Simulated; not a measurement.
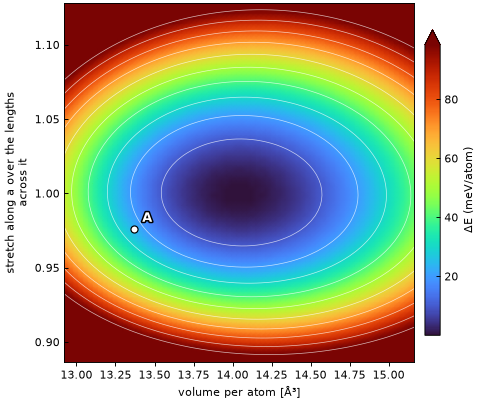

Al2Ru (Fddd, No. 70; 6 atoms in the cell). The energy is mapped over volume and the cell's shape. The first coordinate is: volume per atom; the second: stretch along a over the lengths across it, relative to the relaxed cell. Nothing is relaxed (fractional coordinates fixed). Grid: 11 × 11 points. Points are written as (first, second). Energies: meV/atom, counted from the lowest grid point. 66 points of the grid have a gap on the k-mesh. These are results of DFT PBE, scalar-relativistic, plane waves, PAW, not measurements. Settings: cutoff 420 eV, k-mesh 10×10×10, gaussian smearing 0.03 eV, no spin polarisation.

In the figure: a smooth colour map with a few white contour lines, one colour for all values above the top of the scale, the point A. Between grid points the surface is interpolated.

### Is A at rest? If not, where is it pushed?

A, at (13.368 Å³, 0.976), is not a stationary point. The computed force is 59 meV/atom for each Å³ towards larger values of volume per atom and 430 meV/atom for each unit towards larger values of the second coordinate.

PAW datasets: the set soft_1.

The run behind this (6 atoms in its input) took 12 min of wall time on 4 threads of Intel Xeon Platinum 8259CL (Skylake/Cascade Lake). Command: `dft run input.yaml --threads 4 --pin off --max-ram 8192MiB --backend cpu --events-out ev --progress --plain --runs-dir out`. The host was shared with other jobs. The program was a development build.
